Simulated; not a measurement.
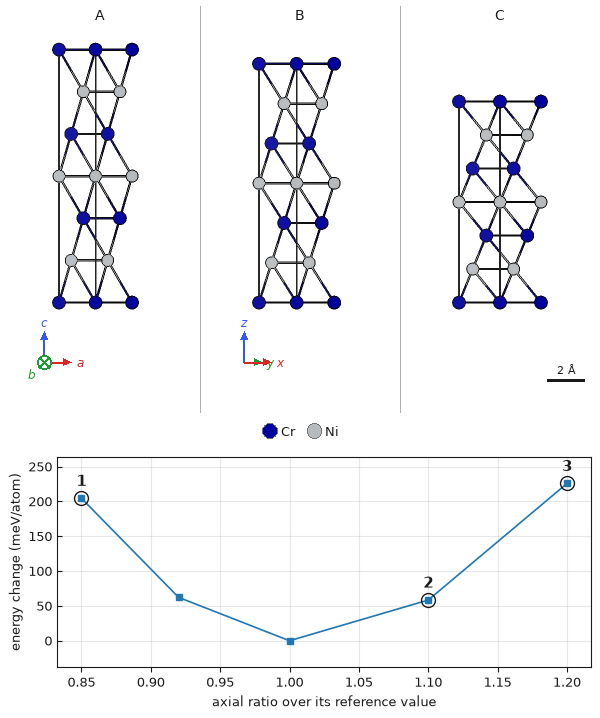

Energy scan for solid CrNi (R-3m), in which the ratio of the cell's length along z to its lengths across, counted as 1 for the reference, is changed at fixed volume (a c/a path), with the atoms kept at their fractional coordinates. x, y and z are the Cartesian axes of the input. The frames are shuffled; the numbered points of the plot belong to them. Style: ball-and-stick. Shown: the conventional cell (3 times the calculation's cell), repeated 2 × 2 × 1 with one cell outlined, along the b axis. Lengths and directions refer to the drawn axes.

Method: DFT PBEsol, scalar-relativistic, plane waves, PAW. Settings: plane-wave cutoff 420 eV; k-point mesh 24 × 24 × 24; occupations gaussian; smearing width 0.15 eV; no spin polarisation. Energies (free energies at the smearing named) are counted from the cell as listed in its source, which wasn't relaxed.

### Which frame belongs to which numbered point?

Point 1 is frame C (the relative ratio 0.85, 204.5 meV/atom); 2 is frame B (the relative ratio 1.10, 58.4 meV/atom); 3 is frame A (the relative ratio 1.20, 225.8 meV/atom). Of the computed points the lowest is at the relative ratio 1.00, 0.0 meV/atom. The end points stand at 204.5 meV/atom (0.85) and 225.8 meV/atom (1.20). The unrelaxed reference is under a pressure of −7.8 GPa. The distortion keeps the space group R-3m. At the relative ratio 1.20 the cell of the drawing goes a 2.489 → 2.342 Å, b 2.489 → 2.342 Å, c 12.443 → 14.052 Å.

Time and hardware: 5 of the runs behind this (PBEsol single point; inputs of 2 atoms) took 16 to 19 s of wall time each (median 17 s), on one thread (processor not recorded). The program was a development build.
